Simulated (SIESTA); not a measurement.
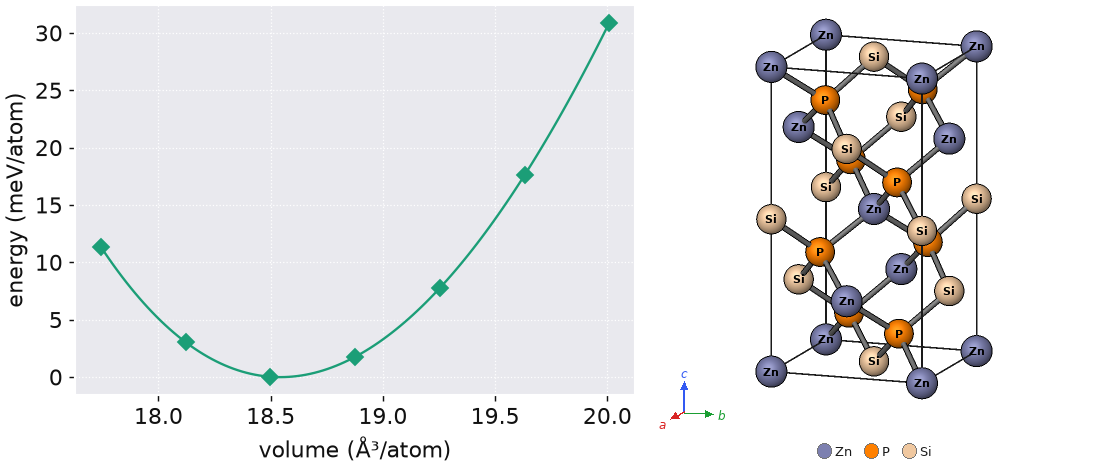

The figure shows the energy against volume for ZnSiP₂, space group I-42d (No. 122). The conventional cell is drawn beside the plot.

The given structure:
```
Zn P Si
1.0
    -2.68670    2.68670    5.23003
     2.68670   -2.68670    5.23003
     2.68670    2.68670   -5.23003
Zn P Si
2 4 2
Direct
  0.75000 0.25000 0.50000
  0.00000 0.00000 0.00000
  0.14230 0.62500 0.01730
  0.60770 0.12500 0.98270
  0.87500 0.85770 0.48270
  0.37500 0.39230 0.51730
  0.25000 0.75000 0.50000
  0.50000 0.50000 0.00000
```

How it was computed, with SIESTA 5.4.2: DFT in numerical atomic orbitals with pseudopotentials, no spin polarisation; energies at scaled volumes of the given cell, shape and fractions fixed, counted from the fit's minimum, third-order Birch-Murnaghan fit. Level: LDA.

- k mesh: 5×5×5
- occupations: Fermi–Dirac
- smearing width: 0.05 eV
- potentials: PseudoDojo 0.4 standard, converted to PSML, two zetas on semicore shells
- program settings: basis DZP, mesh cutoff 800 Ry

This calculation gives: equilibrium volume 18.54 Å³/atom and bulk modulus 97.7 GPa.

Now the level changes from LDA to PBEsol. Predict the effect.

The equilibrium volume rises from 18.54 to 19.00 Å³/atom (+2.5 %) and the bulk modulus falls from 97.7 to 93.2 GPa (−4.6 %).

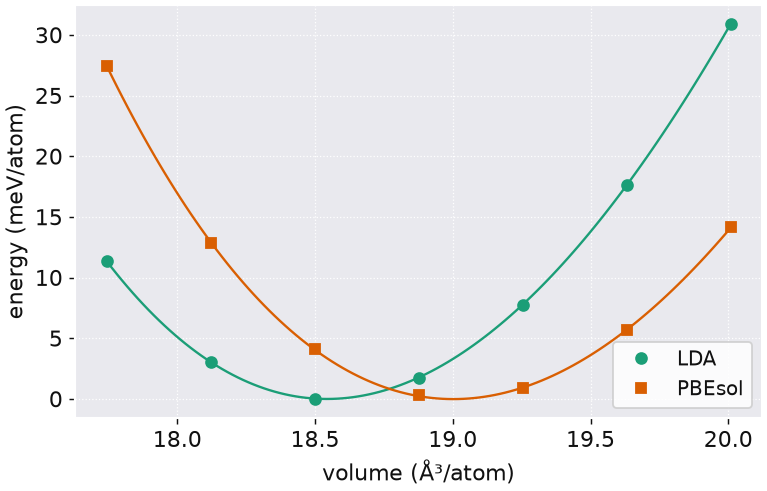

The two results together.

For both, limits of the calculation: mulliken charges mean little with such far-reaching orbitals; short basis over semicore shells; valence orbitals made in semicore potential; the atomic fractions, and in a volume scan the shape, are frozen while scaling, which makes layered, chain and framework solids too stiff.

V0 and the bulk modulus come from third-order Birch–Murnaghan fits.

Wall-clock times with 8 atoms in the input: LDA single point (7 runs), 1.9 to 2.4 min each; PBEsol single point (7 runs), 2.1 to 2.6 min each; LDA equation of state, 15 min; PBEsol equation of state, 16 min. They ran on one thread of Arm Neoverse V1. This isn't a like-for-like benchmark. The hosts were shared, so the times are rough.
